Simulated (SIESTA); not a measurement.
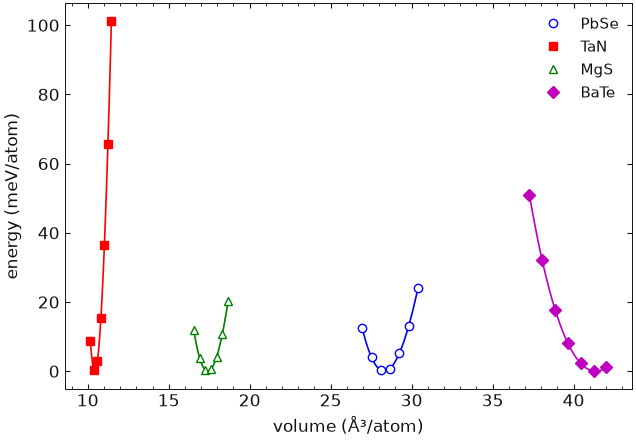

Computed with SIESTA 5.4.2: DFT in numerical atomic orbitals with pseudopotentials, no spin polarisation; energies at scaled volumes of the given cell, shape and fractions fixed, counted from the fit's minimum, third-order Birch-Murnaghan fit. Level: LDA.

occupations Fermi–Dirac; smearing width 0.05 eV; potentials PseudoDojo 0.4 standard, converted to PSML, two zetas on semicore shells.

Caption: Energy against volume, with one curve for each compound, for BaTe, MgS, PbSe and TaN (all in space group Fm-3m (No. 225)).

Settings that differ: PbSe: k mesh 8×8×8; TaN: k mesh 10×10×10; MgS: k mesh 9×9×9; BaTe: k mesh 7×7×7.

The fitted equilibrium volumes, smallest first, are TaN 10.434, MgS 17.413, PbSe 28.304, BaTe 41.369 Å³/atom. The fitted bulk moduli, smallest first, are BaTe 33.6, PbSe 56.8, MgS 81.3, TaN 384.1 GPa.

Keep in mind: mulliken charges mean little with such far-reaching orbitals; short basis over semicore shells (TaN); spin-orbit coupling left out, heavy elements (PbSe).

Time and hardware: 4 timed runs behind this (LDA equation of state; inputs of 2 atoms) took 2.1 to 7.9 min of wall time each, on one thread of Arm Neoverse V1 or Arm Neoverse V2. The hosts were shared, so the times are rough.
